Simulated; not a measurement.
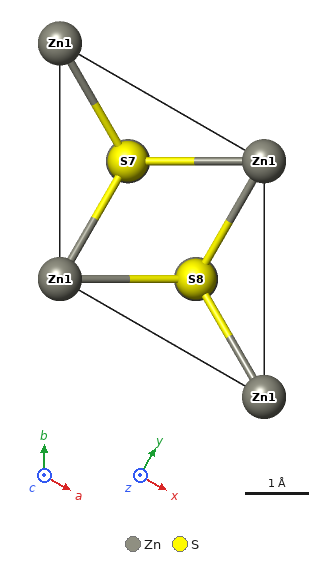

A scan of solid ZnS (P6_3mc): the cell is strained along x alone, with the atoms kept at their fractional coordinates. x, y and z are the Cartesian axes of the input. The picture shows the reference cell. The picture is a ball-and-stick view of the cell of the calculation, repeated 1 × 1 × 1 with one cell outlined, seen along the c axis.

Computed with an electronic-structure code, DFT PBEsol, scalar-relativistic, plane waves, PAW. Set-up: plane-wave cutoff 420 eV; k-point mesh 12 × 12 × 4; occupations gaussian; smearing width 0.05 eV; no spin polarisation. Energies (free energies at the smearing named) are counted from the relaxed crystal.

The input:
```yaml
crystal:
  lattice:
    - [3.7846846186, 0.0, 0.0]
    - [-1.8923423093, 3.277633025, 0.0]
    - [0.0, 0.0, 12.392692267]
  atoms:
    - { symbol: Zn, position: [0.0, 0.0, 0.0001423162] }
    - { symbol: Zn, position: [0.0, 0.0, 0.5001423162] }
    - { symbol: Zn, position: [0.3333333333, 0.6666666667, 0.2500677721] }
    - { symbol: Zn, position: [0.6666666667, 0.3333333333, 0.7500677721] }
    - { symbol: S, position: [0.0, 0.0, 0.1872166306] }
    - { symbol: S, position: [0.0, 0.0, 0.6872166306] }
    - { symbol: S, position: [0.3333333333, 0.6666666667, 0.437573281] }
    - { symbol: S, position: [0.6666666667, 0.3333333333, 0.937573281] }
basis:
  ecutwfc: 420
kpoints:
  mp_grid: { grid: [12, 12, 4] }
hamiltonian:
  xc: pbesol
scf:
  occupations: { method: gaussian, width: 0.05 }
output:
  forces: true
  stress: true
  eigenvalues: true
  write_density: true
  write_potential: true
  elf: true
  volumetric_format: npy
```

Command:
```bash
dft run input.yaml --threads 2 --pin off --max-ram 5120MiB --backend cpu --events-out ev --progress --plain --runs-dir out
```

Question: Predict the energy profile (the strain: −0.040, −0.030, −0.020, 0.000, 0.010, 0.030, 0.040).

Answer:
```csv
strain,ΔE (meV/atom)
−0.040,17.1
−0.030,9.4
−0.020,4.0
0.000,0.0
0.010,0.9
0.030,8.0
0.040,13.8
```

The lowest computed point lies at the strain 0.00 (0.0 meV/atom). The end points stand at 17.1 meV/atom (−0.04) and 13.8 meV/atom (0.04). The curvature at zero strain, (1/V) d²E/dε², is about 160 GPa; it is C₁₁ with clamped ions. The distortion takes the space group from P6_3mc to Cmc2_1. At the strain −0.04 the cell of the drawing goes a 3.785 → 3.633 Å, b 3.785 → 3.747 Å, γ 120.0° → 119.0°.

Run times: 7 of the runs behind this (PBEsol single point; inputs of 8 atoms) took 58 s to 1.9 min of wall time each (median 88 s), on 2 threads of Intel Xeon at 2.5 GHz (Skylake/Cascade Lake). The hosts were shared, and the program was a development build.
